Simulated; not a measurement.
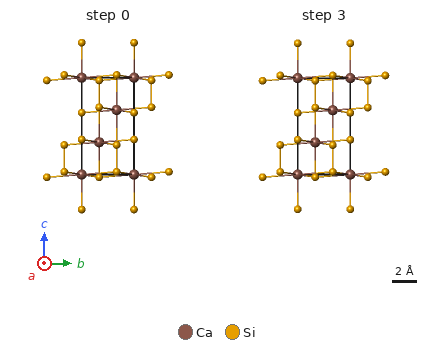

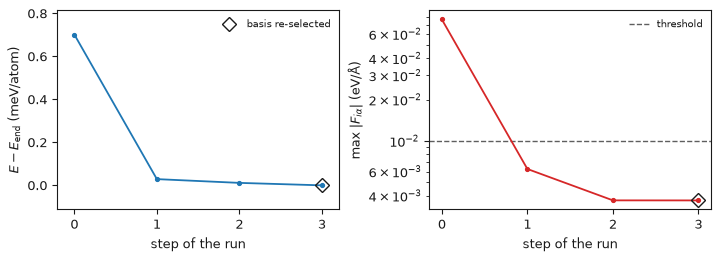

First and last geometry of a relaxation of a crystal of CaSi₂ (a generated structure, set up in R-3m), with the history of the run. A ball-and-stick model of the conventional cell (3 times the calculation's cell), seen along the a axis. Lengths and directions refer to the drawn axes.

Case: C → Si on all its sites, cell and atoms relaxed.

Level of theory: DFT PBE, scalar-relativistic, plane waves, PAW.

The input:
```yaml
crystal:
  lattice:
    - [2.6211480632, 1.5133205399, 2.7999270241]
    - [-2.6211480632, 1.5133205399, 2.7999270241]
    - [0.0, -3.0266410798, 2.7999270241]
  atoms:
    - { symbol: Ca, position: [0.0, 0.0, 0.0] }
    - { symbol: Si, position: [0.6385373201, 0.6385373201, 0.6385373201] }
    - { symbol: Si, position: [0.3614626799, 0.3614626799, 0.3614626799] }
basis:
  ecutwfc: 420
kpoints:
  mp_grid: { grid: [12, 12, 12] }
hamiltonian:
  xc: pbe
scf:
  occupations: { method: gaussian, width: 0.1 }
output:
  forces: true
  stress: true
  eigenvalues: true
relax:
  adjacent_minimum: "off"
  f_tol: 0.01
  max_steps: 60
  cell: { stress_tol: 0.1 }
```

> Read the history and describe the run.

It converged. Over 2 accepted moves (3 points after the start) the energy falls by 0.7 meV per atom. Largest force component: 0.077 eV/Å at the start, 0.0037 eV/Å at the end. Pressure: 0.33 GPa at the start and 0.00 GPa at the end. The SCF was repeated once at an unchanged geometry on a basis and grid sized afresh for the cell, which shifted the energy by less than 0.05 meV per atom at most. The largest moves relative to the cell, 0.007 Å, are those of Si2 and Si3. Si3 goes along −c. Ca stays in place. Cell: a = b 5.242 → 5.270 Å (+0.5 %), c 8.400 → 8.364 Å (−0.4 %). Volume +0.6 %. Near-neighbour distances that change, for instance: Ca1–Si2 3.036 → 3.016 Å, Ca1–Si2 (another image) 3.036 → 3.051 Å, Si2–Si3 2.327 → 2.332 Å. The space group stays R-3m (No. 166). The run took about 26 core-seconds on a shared host.
